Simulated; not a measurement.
Consider this structure.

```
CELL_PARAMETERS angstrom
3.96218 0.00000 -0.00758
0.00542 2.80169 -2.86170
-0.00542 2.80169 2.86170
ATOMIC_POSITIONS crystal
Al 0.50000 0.50000 0.00000
Al 0.00000 0.50000 0.50000
Al 0.00000 0.00000 0.00000
Al 0.50000 0.00000 0.50000
```

Before looking at a picture, describe the arrangement of atoms.

Answer. The element is aluminium. Strictly the space group is Immm (No. 71, within 0.01 Å). It is a distorted form of a face-centred cubic structure, space group Fm-3m (No. 225) within 0.25 Å: face-centred cubic (Cu type). The cell holds four atoms. About every Al there are twelve Al in a cuboctahedral arrangement at 2.80 to 2.86 Å. The bonds build a three-dimensional framework.

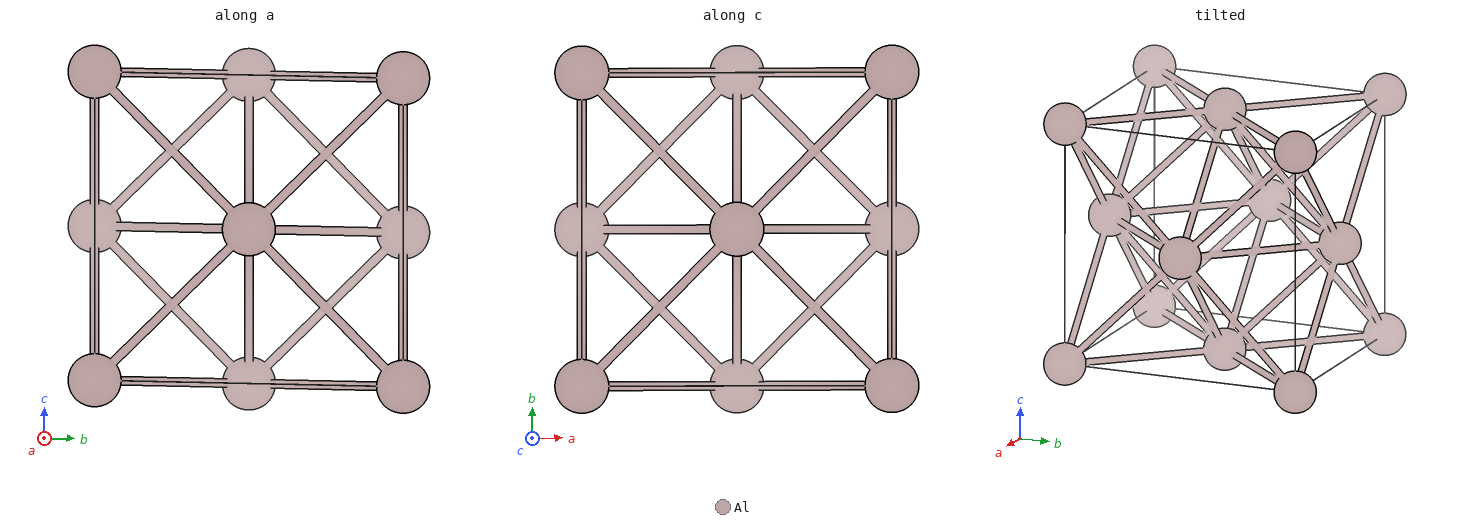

The image is a ball-and-stick drawing of a crystal, viewed along the a axis, along the c axis and slightly off an axis. One drawn cell (a repeat of the simulation cell) is outlined, and atoms on its boundary appear in each equivalent place.

Source of the structure: a structure based on an entry of the Materials Project. It was relaxed with the program, DFT LDA, scalar-relativistic, plane waves, PAW under a constraint or pressure on the cell, so some stress remains.

The LDA cell relaxation behind this (2 atoms in its input) needed 11 s (wall time) on 4 threads of Arm Neoverse V1, with a peak memory of 0.53 GiB. Launch command: `dft run input.yaml --threads 4 --pin off --max-ram 8192MiB --backend cpu --events-out ev --progress --plain --runs-dir out`. The host was shared, so the time is rough. The program was a development build.
